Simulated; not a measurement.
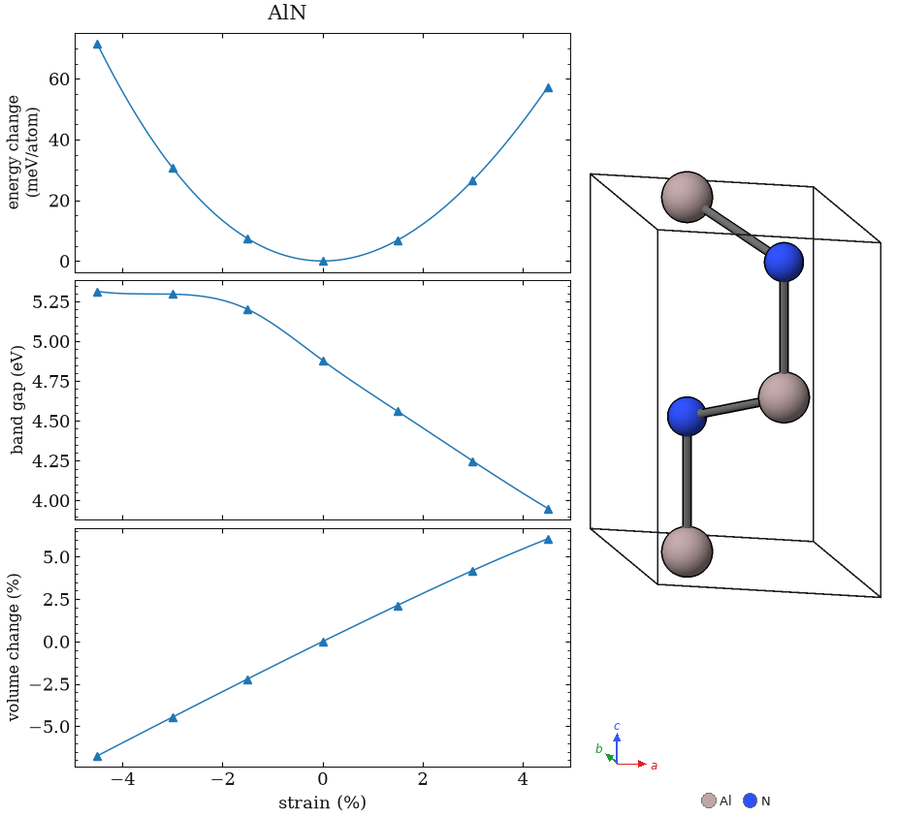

Energy change, band gap and volume change against strain for AlN, space group P6_3mc (No. 186). The cell is drawn beside the plot.

The energy rises on both sides of the starting structure, which is therefore the lowest of these points. The energy change is 71.42 meV/atom at strain −4.5 % and 57.24 meV/atom at 4.5 %; the lowest computed point is at strain 0.0 % (0.00 meV/atom). The band gap stays open and runs from 5.313 eV at strain −4.5 % to 3.950 eV at 4.5 %. The volume change rises from −6.74 % at strain −4.5 % to 6.06 % at 4.5 %.

Computed with an electronic-structure code: energy, stress and cell of a relaxed crystal along a series of strains, atoms and what the cell freedom names relaxed within the symmetry; plane waves with PAW datasets, Γ-centred k mesh; energies extrapolated to zero smearing. Level: r2SCAN, no spin polarisation.

```csv
setting,value
wave cutoff,500 eV
k mesh,12×12×6
occupations,Gaussian
smearing width,0.02 eV
strain kind,biaxial in the ab plane
cell freedom,length and tilt of c free
```

Cell as given: a = 3.107 Å, b = 3.107 Å, c = 4.979 Å, α = 90.00°, β = 90.00°, γ = 120.00°; 4 atoms.

Input of one of the runs behind the figure:
```
crystal:
  lattice:
    - [3.1066970538, 0.0, 0.0]
    - [-1.5533485269, 2.6904785704, 0.0]
    - [0.0, 0.0, 4.9785739334]
  atoms:
    - { symbol: Al, position: [0.6666666667, 0.3333333333, 0.499204992] }
    - { symbol: Al, position: [0.3333333333, 0.6666666667, 0.999204992] }
    - { symbol: "N", position: [0.6666666667, 0.3333333333, 0.880795008] }
    - { symbol: "N", position: [0.3333333333, 0.6666666667, 0.380795008] }
basis:
  ecutwfc: 500
kpoints:
  mp_grid: { grid: [12, 12, 6] }
hamiltonian:
  xc: r2scan
scf:
  occupations: { method: gaussian, width: 0.02 }
output:
  forces: true
  stress: true
  eigenvalues: true
```

Launched with:
```bash
dft run input.yaml --threads 1 --pin off --max-ram 2560MiB --backend cpu --events-out ev --progress --plain --runs-dir out
```

Wall times with 4 atoms in the input: r2SCAN single point, 6.9 s; r2SCAN cell relaxation (6 runs), 36 to 55 s each. They ran on one thread of Arm Neoverse V1. This isn't a like-for-like benchmark. The hosts were shared, so the times are rough. The program was a development build.
